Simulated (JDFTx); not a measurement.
Run report: Mo, geometry relaxation (part 2 of 2)

The same run, continued: Mo (Im-3m, 1 atom in the cell); Kohn-Sham DFT of a periodic cell, BLYP, SG15-PBE-1.2, no spin polarisation (JDFTx 1.7.0 (patched build)); cutoff 1088.45 eV, 6×6×6 k-mesh, fermi-dirac of 0.05 eV. The structure derives from a Materials Project entry.

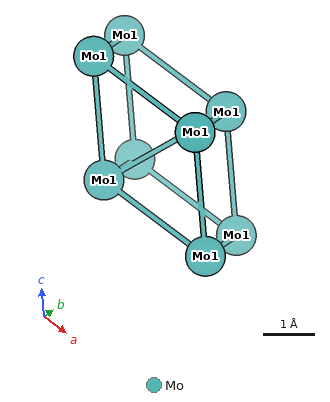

The geometry at step 3 of the log (ball-and-stick view of the cell of the calculation, seen slightly off an axis; atoms are numbered from 1 in the order of the input).

**What the program printed, continued**
```
-------------------------------------
     Etot =      -68.4616515728747856
       TS =        0.0000337834953027
-------------------------------------
        F =      -68.4616853563700829

LatticeMinimize: Iter:   2  F: -68.461685356370083  |grad|_K:  8.074e-04  alpha:  1.000e+00  linmin: -1.000e+00

-------- Electronic minimization -----------
Will mix electronic density at each iteration.
	FillingsUpdate:  mu: +0.757743581  nElectrons: 14.000000
	FillingsUpdate:  mu: +0.754890237  nElectrons: 14.000000
SCF: Cycle:  0   F: -68.461665166193896   dF: -1.972e-05   |Residual|: 5.668e-03   |deigs|: 3.729e-06
	FillingsUpdate:  mu: +0.755633204  nElectrons: 14.000000
SCF: Cycle:  1   F: -68.461685892634009   dF: -2.073e-05   |Residual|: 1.936e-03   |deigs|: 1.134e-03
	FillingsUpdate:  mu: +0.755888852  nElectrons: 14.000000
SCF: Cycle:  2   F: -68.461687907719451   dF: -2.015e-06   |Residual|: 3.019e-04   |deigs|: 4.286e-04
	FillingsUpdate:  mu: +0.755824072  nElectrons: 14.000000
SCF: Cycle:  3   F: -68.461688008667068   dF: -1.009e-07   |Residual|: 1.005e-04   |deigs|: 8.257e-05
	FillingsUpdate:  mu: +0.755833009  nElectrons: 14.000000
SCF: Cycle:  4   F: -68.461688027355521   dF: -1.869e-08   |Residual|: 2.598e-05   |deigs|: 1.524e-05
	FillingsUpdate:  mu: +0.755830589  nElectrons: 14.000000
SCF: Cycle:  5   F: -68.461688029811739   dF: -2.456e-09   |Residual|: 3.380e-05   |deigs|: 4.318e-06
	FillingsUpdate:  mu: +0.755833820  nElectrons: 14.000000
SCF: Cycle:  6   F: -68.461688031301790   dF: -1.490e-09   |Residual|: 2.987e-05   |deigs|: 3.665e-06
	FillingsUpdate:  mu: +0.755833467  nElectrons: 14.000000
SCF: Cycle:  7   F: -68.461688031648393   dF: -3.466e-10   |Residual|: 7.370e-06   |deigs|: 1.013e-06
	FillingsUpdate:  mu: +0.755834168  nElectrons: 14.000000
SCF: Cycle:  8   F: -68.461688031745865   dF: -9.747e-11   |Residual|: 1.680e-05   |deigs|: 2.142e-06
SCF: Converged (|Delta E|<1.000000e-09 for 2 iters).

Setting wave functions to eigenvectors of Hamiltonian
# Lattice vectors:
R =
[     -3.02308      3.02308      3.02308  ]
[      3.02308     -3.02308      3.02308  ]
[      3.02308      3.02308     -3.02308  ]
unit cell volume = 110.511

# Strain tensor in Cartesian coordinates:
[    0.0100606            0            0  ]
[            0    0.0100606            0  ]
[            0            0    0.0100606  ]

# Stress tensor in Cartesian coordinates [Eh/a0^3]:
[ -2.18318e-06            0            0  ]
[            0 -2.18318e-06            0  ]
[            0            0 -2.18318e-06  ]

# Ionic positions in lattice coordinates:
ion Mo   0.000000000000000   0.000000000000000   0.000000000000000 1

# Forces in Cartesian coordinates:
force Mo  -0.000000000000000   0.000000000000000   0.000000000000000 1

# Energy components:
   Eewald =      -58.9870775167056678
       EH =        9.5628814916581071
     Eloc =      -37.8897608549577001
      Enl =        5.2258381505345914
      Exc =       -7.6963992329441053
       KE =       21.3228640460564201
-------------------------------------
     Etot =      -68.4616539163583582
       TS =        0.0000341153875069
-------------------------------------
        F =      -68.4616880317458651

LatticeMinimize: Iter:   3  F: -68.461688031745865  |grad|_K:  8.796e-05  alpha:  1.000e+00  linmin: -1.000e+00

-------- Electronic minimization -----------
Will mix electronic density at each iteration.
	FillingsUpdate:  mu: +0.755834168  nElectrons: 14.000000
	FillingsUpdate:  mu: +0.755526627  nElectrons: 14.000000
SCF: Cycle:  0   F: -68.461687748650760   dF: -1.863e-07   |Residual|: 6.065e-04   |deigs|: 4.101e-08
	FillingsUpdate:  mu: +0.755609513  nElectrons: 14.000000
SCF: Cycle:  1   F: -68.461688039808422   dF: -2.912e-07   |Residual|: 2.036e-04   |deigs|: 1.251e-04
	FillingsUpdate:  mu: +0.755633904  nElectrons: 14.000000
SCF: Cycle:  2   F: -68.461688060776709   dF: -2.097e-08   |Residual|: 4.603e-05   |deigs|: 4.150e-05
	FillingsUpdate:  mu: +0.755629514  nElectrons: 14.000000
SCF: Cycle:  3   F: -68.461688061339316   dF: -5.626e-10   |Residual|: 7.570e-06   |deigs|: 4.066e-06
	FillingsUpdate:  mu: +0.755629029  nElectrons: 14.000000
SCF: Cycle:  4   F: -68.461688061408438   dF: -6.912e-11   |Residual|: 1.677e-06   |deigs|: 3.232e-07
SCF: Converged (|Delta E|<1.000000e-09 for 2 iters).

Setting wave functions to eigenvectors of Hamiltonian
# Lattice vectors:
R =
[     -3.02331      3.02331      3.02331  ]
[      3.02331     -3.02331      3.02331  ]
[      3.02331      3.02331     -3.02331  ]
unit cell volume = 110.538

# Strain tensor in Cartesian coordinates:
[    0.0101402            0            0  ]
[            0    0.0101402            0  ]
[            0            0    0.0101402  ]

# Stress tensor in Cartesian coordinates [Eh/a0^3]:
[  -2.3333e-07            0            0  ]
[            0  -2.3333e-07            0  ]
[            0            0  -2.3333e-07  ]

# Ionic positions in lattice coordinates:
ion Mo   0.000000000000000   0.000000000000000   0.000000000000000 1

# Forces in Cartesian coordinates:
force Mo   0.000000000000000  -0.000000000000000  -0.000000000000000 1

# Energy components:
   Eewald =      -58.9824331230667340
       EH =        9.5647311174118972
     Eloc =      -37.8960054351789495
      Enl =        5.2258099545500718
      Exc =       -7.6962718227803162
       KE =       21.3225153994060079
-------------------------------------
     Etot =      -68.4616539096580254
       TS =        0.0000341517504147
-------------------------------------
        F =      -68.4616880614084380

LatticeMinimize: Iter:   4  F: -68.461688061408438  |grad|_K:  9.403e-06  alpha:  1.000e+00  linmin: -1.000e+00

-------- Electronic minimization -----------
Will mix electronic density at each iteration.
	FillingsUpdate:  mu: +0.755629029  nElectrons: 14.000000
	FillingsUpdate:  mu: +0.755597483  nElectrons: 14.000000
SCF: Cycle:  0   F: -68.461688057947626   dF: -1.496e-09   |Residual|: 1.964e-05   |deigs|: 0.000e+00
	FillingsUpdate:  mu: +0.755600863  nElectrons: 14.000000
SCF: Cycle:  1   F: -68.461688060170914   dF: -2.223e-09   |Residual|: 4.977e-05   |deigs|: 4.686e-06
	FillingsUpdate:  mu: +0.755599123  nElectrons: 14.000000
SCF: Cycle:  2   F: -68.461688059182777   dF: +9.881e-10   |Residual|: 6.186e-05   |deigs|: 2.752e-06
	FillingsUpdate:  mu: +0.755605395  nElectrons: 14.000000
SCF: Cycle:  3   F: -68.461688061309943   dF: -2.127e-09   |Residual|: 2.316e-05   |deigs|: 1.013e-05
	FillingsUpdate:  mu: +0.755605757  nElectrons: 14.000000
SCF: Cycle:  4   F: -68.461688061418911   dF: -1.090e-10   |Residual|: 1.826e-05   |deigs|: 7.342e-07
	FillingsUpdate:  mu: +0.755606926  nElectrons: 14.000000
SCF: Cycle:  5   F: -68.461688061584553   dF: -1.656e-10   |Residual|: 9.614e-06   |deigs|: 1.945e-06
SCF: Converged (|Delta E|<1.000000e-09 for 2 iters).

Setting wave functions to eigenvectors of Hamiltonian
# Lattice vectors:
R =
[     -3.02334      3.02334      3.02334  ]
[      3.02334     -3.02334      3.02334  ]
[      3.02334      3.02334     -3.02334  ]
unit cell volume = 110.54

# Strain tensor in Cartesian coordinates:
[    0.0101483            0            0  ]
[            0    0.0101483            0  ]
[            0            0    0.0101483  ]

# Stress tensor in Cartesian coordinates [Eh/a0^3]:
[  1.76934e-07            0            0  ]
[            0  1.76934e-07            0  ]
[            0            0  1.76934e-07  ]

# Ionic positions in lattice coordinates:
ion Mo   0.000000000000000   0.000000000000000   0.000000000000000 1

# Forces in Cartesian coordinates:
force Mo  -0.000000000000000  -0.000000000000000  -0.000000000000000 1

# Energy components:
   Eewald =      -58.9819609195882890
       EH =        9.5649512135197750
     Eloc =      -37.8967127370691230
      Enl =        5.2258158707329105
      Exc =       -7.6962647256759489
       KE =       21.3225173911177066
-------------------------------------
     Etot =      -68.4616539069629653
       TS =        0.0000341546215865
-------------------------------------
        F =      -68.4616880615845531

LatticeMinimize: Iter:   5  F: -68.461688061584553  |grad|_K:  7.130e-06  alpha:  1.000e+00  linmin:  1.000e+00
LatticeMinimize: Converged (|Delta F|<1.000000e-06 for 2 iters).

Dumping 'run.eigStats' ...
	eMin: -1.492401 at state 0 ( [ +0.000000 +0.000000 +0.000000 ] spin 0 )
	HOMO: +0.747602 at state 1 ( [ +0.000000 +0.000000 +0.166667 ] spin 0 )
	mu  : +0.755607
	LUMO: +0.764688 at state 10 ( [ +0.166667 +0.333333 -0.333333 ] spin 0 )
	eMax: +1.503476 at state 2 ( [ +0.000000 +0.000000 +0.333333 ] spin 0 )
	HOMO-LUMO gap: +0.017087
	Optical gap  : +0.048565 at state 1 ( [ +0.000000 +0.000000 +0.166667 ] spin 0 )
Done!
```

**Trajectory as extended XYZ (Å, eV, eV/Å), 6 frames, from step=0 to step=5**
```
1
Lattice="-1.5838 1.5838 1.5838 1.5838 -1.5838 1.5838 1.5838 1.5838 -1.5838" Properties=species:S:1:pos:R:3:forces:R:3 step=0 energy=-1862.92597
Mo    0.0000    0.0000    0.0000    0.0000   0.0000   0.0000
1
Lattice="-1.5858 1.5858 1.5858 1.5858 -1.5858 1.5858 1.5858 1.5858 -1.5858" Properties=species:S:1:pos:R:3:forces:R:3 step=1 energy=-1862.92866
Mo    0.0000    0.0000    0.0000    0.0000   0.0000   0.0000
1
Lattice="-1.5986 1.5986 1.5986 1.5986 -1.5986 1.5986 1.5986 1.5986 -1.5986" Properties=species:S:1:pos:R:3:forces:R:3 step=2 energy=-1862.93736
Mo    0.0000    0.0000    0.0000    0.0000   0.0000   0.0000
1
Lattice="-1.5997 1.5997 1.5997 1.5997 -1.5997 1.5997 1.5997 1.5997 -1.5997" Properties=species:S:1:pos:R:3:forces:R:3 step=3 energy=-1862.93744
Mo    0.0000    0.0000    0.0000    0.0000   0.0000   0.0000
1
Lattice="-1.5999 1.5999 1.5999 1.5999 -1.5999 1.5999 1.5999 1.5999 -1.5999" Properties=species:S:1:pos:R:3:forces:R:3 step=4 energy=-1862.93744
Mo    0.0000    0.0000    0.0000    0.0000   0.0000   0.0000
1
Lattice="-1.5999 1.5999 1.5999 1.5999 -1.5999 1.5999 1.5999 1.5999 -1.5999" Properties=species:S:1:pos:R:3:forces:R:3 step=5 energy=-1862.93744
Mo    0.0000    0.0000    0.0000    0.0000   0.0000   0.0000
```

The run was set up as follows.

**Input**
```
include Mo.lattice
coords-type Lattice
include Mo.ionpos

ion-species pseudo/Mo.upf
elec-cutoff 40
elec-ex-corr gga-x-b88 gga-c-lyp
kpoint-folding 6 6 6
elec-smearing Fermi 0.0018374661
elec-n-bands 13
electronic-SCF nIterations 100 energyDiffThreshold 1e-09
electronic-minimize nIterations 30 energyDiffThreshold 1e-7
forces-output-coords Cartesian
lattice-minimize nIterations 40 energyDiffThreshold 1e-6

dump-name run.$VAR
dump End Ecomponents EigStats BandEigs Kpoints Forces Stress ElecDensity KEdensity
```

**File Mo.lattice**
```
lattice \
   -2.9929651906     2.9929651906     2.9929651906 \
    2.9929651906    -2.9929651906     2.9929651906 \
    2.9929651906     2.9929651906    -2.9929651906
```

**File Mo.ionpos**
```
ion Mo     0.0000000000     0.0000000000     0.0000000000 1
```

Launched with:
```bash
jdftx -c 1 -i Mo.in -o Mo.out
```

**Key numbers**

```tsv
quantity	value
outcome	converged
space group (tolerance 0.01 Å)	Im-3m (229)
electrons treated	14
free energy	−1862.9374 eV
Fermi energy	20.561 eV
gap on the k-point mesh	none (metallic)
pressure	−0.01 GPa
final volume	16.38 Å³
largest force (length of the vector) at the end	under 0.001 eV/Å
final cell	a = 2.771 Å, b = 2.771 Å, c = 2.771 Å, α = 109.47°, β = 109.47°, γ = 109.47°
hardware	1 thread of Intel Xeon (Granite Rapids), 32 GiB of memory available, shared host
```

**Remarks**

Points of doubt noted for this run: coarse mesh.
